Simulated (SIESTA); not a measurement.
## A series of single points on SnSb

System: SnSb (Fm-3m, 2 atoms in the cell).
Method: Kohn-Sham DFT of a periodic cell, PBE, PseudoDojo 0.4 standard NC, numerical atomic orbitals, no spin polarisation (SIESTA 5.4.2).

The 7 runs differ only in the geometry, by an even scaling of the cell at fixed fractional positions. The structure derives from an entry of the Crystallography Open Database.

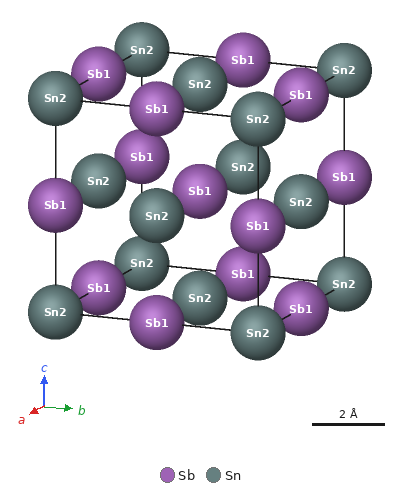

Figure 1. The structure of run 4 (spheres-only view of the cell 4 times as large as that of the calculation, set on its symmetry axes, seen slightly off an axis; atoms are numbered from 1 in the order of the input).

### Input of run 4
```
SystemName                      SnSb
SystemLabel                     SnSb
NumberOfSpecies                 2
NumberOfAtoms                   2
%block ChemicalSpeciesLabel
  1  51 Sb
  2  50 Sn
%endblock ChemicalSpeciesLabel

LatticeConstant                 1.0 Ang
%block LatticeVectors
     0.0000000000     3.0650000000     3.0650000000
     3.0650000000     0.0000000000     3.0650000000
     3.0650000000     3.0650000000     0.0000000000
%endblock LatticeVectors
AtomicCoordinatesFormat         Ang
%block AtomicCoordinatesAndAtomicSpecies
     3.0650000000     3.0650000000     3.0650000000  1
     0.0000000000     0.0000000000     0.0000000000  2
%endblock AtomicCoordinatesAndAtomicSpecies

%block kgrid.MonkhorstPack
    8   0   0  0.0
    0   8   0  0.0
    0   0   8  0.0
%endblock kgrid.MonkhorstPack
XC.Functional                   GGA
XC.Authors                      PBE
PAO.BasisSize                   DZP
PAO.EnergyShift                 0.002 Ry
Mesh.Cutoff                     500 Ry
OccupationFunction              FD
ElectronicTemperature           0.05 eV
MaxSCFIterations                120
SCF.MustConverge                false
SCF.Mixer.Method                Pulay
SCF.Mixer.Weight                0.25
SCF.Mixer.History               8
SCF.DM.Tolerance                5.0e-05
SCF.H.Tolerance                 1.0e-03 eV
WriteForces                     true
Charge.Mulliken                 end
```

Command:
```bash
siesta < SnSb.fdf > SnSb.out 2>&1
```

Run 2 differs from it as follows:
```diff
-     0.0000000000     3.0650000000     3.0650000000
-     3.0650000000     0.0000000000     3.0650000000
-     3.0650000000     3.0650000000     0.0000000000
+     0.0000000000     3.0235760031     3.0235760031
+     3.0235760031     0.0000000000     3.0235760031
+     3.0235760031     3.0235760031     0.0000000000
-     3.0650000000     3.0650000000     3.0650000000  1
+     3.0235760031     3.0235760031     3.0235760031  1
```

### Results, with one run withheld

```tsv
run	volume per atom (Å³)	free energy per atom, from the lowest run given (meV)	pressure (GPa)
1	27.066	70.47	7.52
2	27.642	?	?
3	28.217	27.93	4.41
4	28.793	14.58	3.07
5	29.369	5.63	1.94
6	29.945	1.34	0.87
7	30.521	0.00	−0.12
```

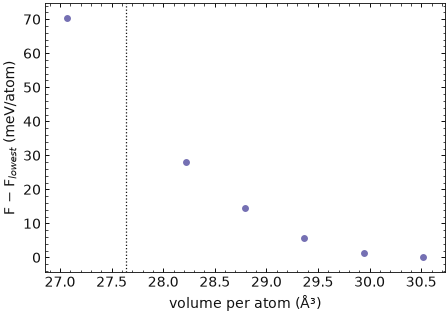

Figure 2. Free energy per atom of the runs given; the dotted line marks run 2.

What should run 2 give?

A cubic polynomial in V^(−2/3) (the Birch–Murnaghan form), fitted to the 6 runs given, misses them by at most 0.21 meV per atom. With x = V^(−2/3) − 0.10607 Å⁻², it reads F = 11.796 + 6920.8 x + 1.0342e+06 x² + 5.34e+06 x³ (meV per atom). At run 2 it gives 46.28 meV per atom, and the run itself gives 46.37. The slope of the fit gives a pressure −dF/dV of 5.90 GPa there, and the run prints 5.90 GPa. The fit has its minimum at 30.414 Å³ per atom, where V d²F/dV² gives 48.3 GPa: the bulk modulus at this level, since symmetry fixes the shape and the positions.

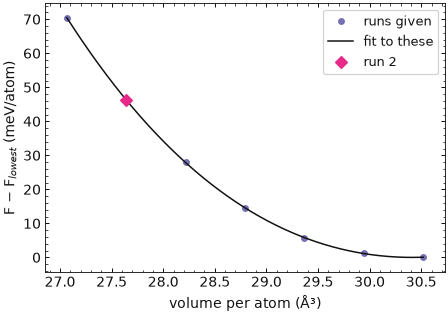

Figure 3. The fit and the withheld run.

### Some lines of the output (run 2)
```
[...]
outcell: Cell volume (Ang**3)        :     55.2831
stepf: Fermi-Dirac step function
siesta: Etot    =     -4618.685740
siesta: FreeEng =     -4618.691096
        iscf     Eharris(eV)        E_KS(eV)     FreeEng(eV)     dDmax    Ef(eV) dHmax(eV)
siesta: E_KS(eV) =            -4618.7333
siesta: E_KS - E_eggbox =     -4618.7333
siesta: Etot    =     -4618.733260
siesta: FreeEng =     -4618.737508
siesta:         Fermi =      -4.625528
siesta: Cell volume =         55.283135 Ang**3
    Orbital volume contribution        =           2.955606 eV
```

Notes: With a small basis of atomic orbitals these values can differ much from converged plane-wave results.

Run times: 7 timed runs behind this (PBE single point; inputs of 2 atoms) took 37 to 40 s of wall time each (median 39 s), on one thread of Arm Neoverse V1. The hosts were shared, so the times are rough.
